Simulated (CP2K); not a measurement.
# A series of single points on MgSe

System: MgSe (Fm-3m, 2 atoms in the cell).
Method: Kohn-Sham DFT of a periodic cell, LDA, GTH-PADE with UZH-TZVP basis, no spin polarisation (CP2K 2026.2).

The 6 runs differ only in the geometry, by an even scaling of the cell at fixed fractional positions. The structure derives from an entry of the Crystallography Open Database.

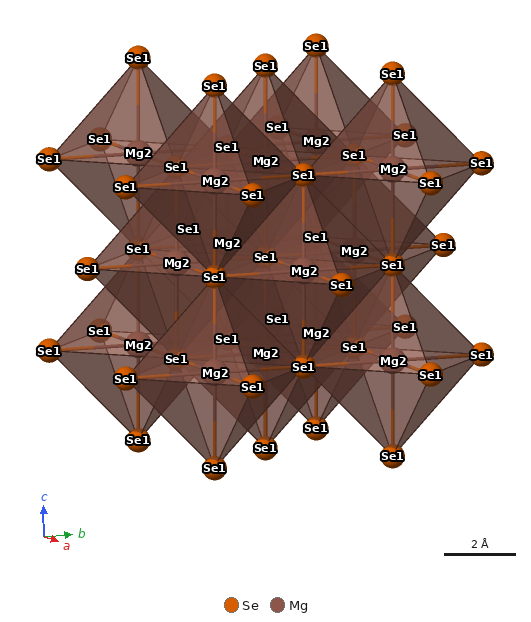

Figure 1. The structure of run 4 (polyhedral view of the cell 4 times as large as that of the calculation, set on its symmetry axes, seen slightly off an axis; polyhedra are completed across the faces of the cell; atoms are numbered from 1 in the order of the input).

## Input of run 4
```
&GLOBAL
  PROJECT mgse_eos
  RUN_TYPE ENERGY_FORCE
  PRINT_LEVEL LOW
&END GLOBAL
&FORCE_EVAL
  METHOD QS
  STRESS_TENSOR ANALYTICAL
  &DFT
    BASIS_SET_FILE_NAME BASIS_MOLOPT_UZH
    POTENTIAL_FILE_NAME GTH_POTENTIALS
    WFN_RESTART_FILE_NAME previous-RESTART.kp
    &MGRID
      CUTOFF 1400
      REL_CUTOFF 60
      NGRIDS 5
    &END MGRID
    &QS
      METHOD GPW
      EPS_DEFAULT 1.0E-9
    &END QS
    &KPOINTS
      SCHEME MONKHORST-PACK 8 8 8
      GAMMA_CENTERED T
      SYMMETRY T
      SYMMETRY_BACKEND SPGLIB
    &END KPOINTS
    &SCF
      SCF_GUESS RESTART
      EPS_SCF 1.0E-6
      MAX_SCF 100
      ADDED_MOS 10
      CHOLESKY OFF
      EPS_EIGVAL 1.0E-7
      &DIAGONALIZATION ON
        ALGORITHM STANDARD
      &END DIAGONALIZATION
      &MIXING ON
        METHOD BROYDEN_MIXING
        ALPHA 0.4
        BETA 1.5
        NBUFFER 8
      &END MIXING
      &SMEAR ON
        METHOD FERMI_DIRAC
        ELECTRONIC_TEMPERATURE [K] 580.226
      &END SMEAR
    &END SCF
    &XC
      &XC_FUNCTIONAL
        &LDA_X
        &END LDA_X
        &LDA_C_PW
        &END LDA_C_PW
      &END XC_FUNCTIONAL
    &END XC
    &PRINT
      &KPOINTS ON
      &END KPOINTS
      &MULLIKEN ON
      &END MULLIKEN
      &MO ON
        ENERGIES T
        OCCUPATION_NUMBERS T
        &EACH
          QS_SCF 0
        &END EACH
        ADD_LAST NUMERIC
      &END MO
    &END PRINT
  &END DFT
  &SUBSYS
    &CELL
      A 3.8799658946 0.0000000000 0.0000000000
      B 1.9399829473 3.3601490306 0.0000000000
      C 1.9399829473 1.1200496769 3.1679788872
      PERIODIC XYZ
    &END CELL
    &COORD
      SCALED
      Se  0.5000000000 0.5000000000 0.5000000000
      Mg  0.0000000000 0.0000000000 0.0000000000
    &END COORD
    &KIND Se
      BASIS_SET TZVP-MOLOPT-PBE-GTH-q6
      POTENTIAL GTH-PADE-q6
    &END KIND
    &KIND Mg
      BASIS_SET TZVP-MOLOPT-PBE-GTH-q10
      POTENTIAL GTH-PADE-q10
    &END KIND
    &PRINT
      &ATOMIC_COORDINATES ON
      &END ATOMIC_COORDINATES
      &CELL ON
      &END CELL
      &SYMMETRY ON
      &END SYMMETRY
    &END PRINT
  &END SUBSYS
  &PRINT
    &FORCES ON
    &END FORCES
    &STRESS_TENSOR ON
    &END STRESS_TENSOR
  &END PRINT
&END FORCE_EVAL
```

Command:
```bash
OMP_NUM_THREADS=1 cp2k.psmp -i mgse_eos.inp -o mgse_eos.out
```

Lattice vectors (Å) and fractional positions of run 4:
```
   3.879966    0.000000    0.000000
   1.939983    3.360149    0.000000
   1.939983    1.120050    3.167979
Se  0.500000  0.500000  0.500000
Mg  0.000000  0.000000  0.000000
```

Run 3 differs from it as follows:
```diff
-      A 3.8799658946 0.0000000000 0.0000000000
-      B 1.9399829473 3.3601490306 0.0000000000
-      C 1.9399829473 1.1200496769 3.1679788872
+      A 3.8285695662 0.0000000000 0.0000000000
+      B 1.9142847831 3.3156385045 0.0000000000
+      C 1.9142847831 1.1052128349 3.1260139607
```

## Results, with one run withheld

| run | volume per atom (Å³) | free energy per atom, from the lowest run given (meV) | pressure (GPa) | gap on the mesh (eV) |
| --- | --- | --- | --- | --- |
| 1 | 19.031 | 13.64 | 4.44 | 1.62 |
| 2 | 19.436 | 4.53 | 2.76 | 1.58 |
| 3 | 19.841 | ? | ? | ? |
| 4 | 20.651 | 0.00 | −1.35 | 1.49 |
| 5 | 21.056 | 4.87 | −2.47 | 1.46 |
| 6 | 21.461 | 12.39 | −3.47 | 1.43 |

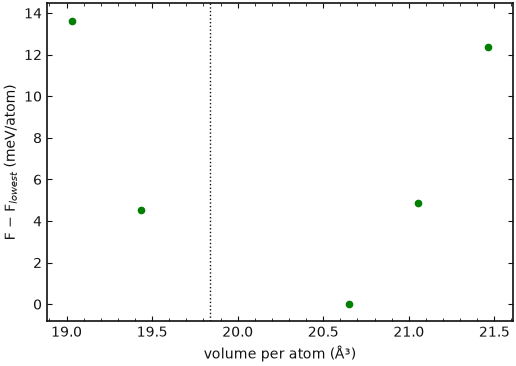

Figure 2. Free energy per atom of the runs given; the dotted line marks run 3.

Estimate the energy of run 3 from the others.

A cubic polynomial in V^(−2/3) (the Birch–Murnaghan form), fitted to the 5 runs given, misses them by under 0.01 meV per atom. With x = V^(−2/3) − 0.13442 Å⁻², it reads F = −1.8445 − 380.16 x + 5.1107e+05 x² + 5.3731e+05 x³ (meV per atom). At run 3 it gives −0.51 meV per atom, and the run itself gives −0.50. The slope of the fit gives a pressure −dF/dV of 1.25 GPa there, and the run prints 1.25 GPa. The fit has its minimum at 20.207 Å³ per atom, where V d²F/dV² gives 65.5 GPa: the bulk modulus at this level, since symmetry fixes the shape and the positions. The gap on the mesh goes, without turning, from 1.62 eV in run 1 to 1.43 eV in run 6; run 3 has 1.55 eV. These are gaps of this functional on this mesh, which can miss the band edges; they aren't the measured gap.

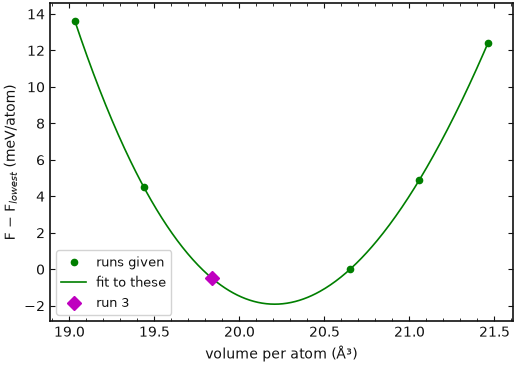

Figure 3. The fit and the withheld run.

## Some lines of the output (run 3)
```
[...]
                        Smear method:                                FERMI_DIRAC
  Step     Update method      Time    Convergence         Total energy    Change
  Fermi energy:                                                 0.21555401337234
  Total energy:                                               -72.72752866989579
  Total energy (extrapolated to T->0):                        -72.72752866974105
 MO| E(Fermi):            0.215554 a.u.          5.865523 eV
 MO| Band gap:            0.174141 a.u.          4.738624 eV
 MO| Band gap:            0.142253 a.u.          3.870901 eV
 MO| Band gap:            0.146173 a.u.          3.977560 eV
 MO| Band gap:            0.164797 a.u.          4.484367 eV
 MO| Band gap:            0.185798 a.u.          5.055826 eV
 MO| Band gap:            0.214005 a.u.          5.823378 eV
 MO| Band gap:            0.226139 a.u.          6.153553 eV
 MO| Band gap:            0.214759 a.u.          5.843877 eV
```

Timing: 6 timed runs behind this (LDA single point; inputs of 2 atoms) needed 13 to 18 s of wall time each (median 15 s), on one thread of Arm Neoverse V1. The hosts were shared, so the times are rough.
